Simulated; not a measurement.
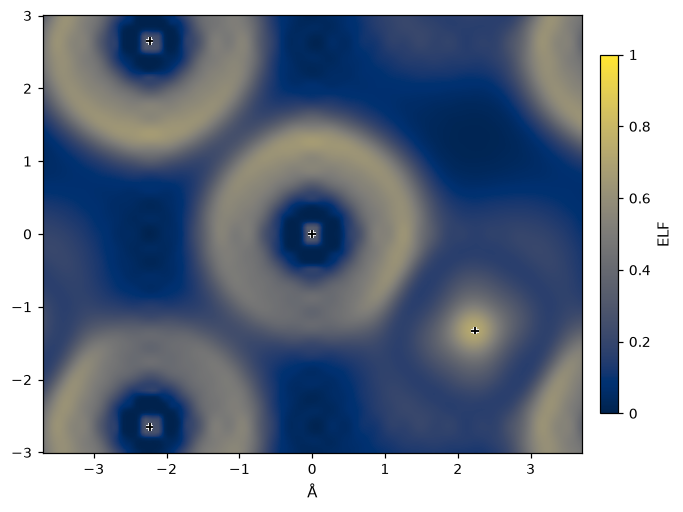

The electron localisation function on a plane through atoms (crosses mark nuclei in the plane).

Computed with DFT, PBE+U, PAW, plane waves, scalar-relativistic.

Candidates:
A. Cr$_{2}$O$_{3}$, a = 5.16 Å, b = 5.16 Å, c = 5.16 Å, α = 54.88°, β = 54.88°, γ = 54.88°. Space group R-3c; computed pressure about 47 GPa in this cell; Hubbard U of 3.7 eV on Cr d only; with non-collinear spins.
B. NiTe$_{2}$, a = 6.70 Å, b = 6.70 Å, c = 5.31 Å, α = 90.00°, β = 90.00°, γ = 120.00°. Space group P-3m1; Hubbard U of 6.2 eV on Ni d only; the program warned that a starting moment wasn't kept; with non-collinear spins.

Which system is this?

Candidate B: NiTe$_{2}$ on the (010) plane of the calculation cell, which holds Te and Ni. Ni–Te (2.60 Å): the ELF reaches about 0.60 near the midpoint.

Time and hardware: of two timed runs behind this (inputs of 9 to 10 atoms), the shorter needed 6.7 s of wall time and the longer 3.1 min, on 4 threads of Arm Neoverse V2 or Intel Xeon Platinum 8488C (Sapphire Rapids). The hosts were shared, and the program was a development build.
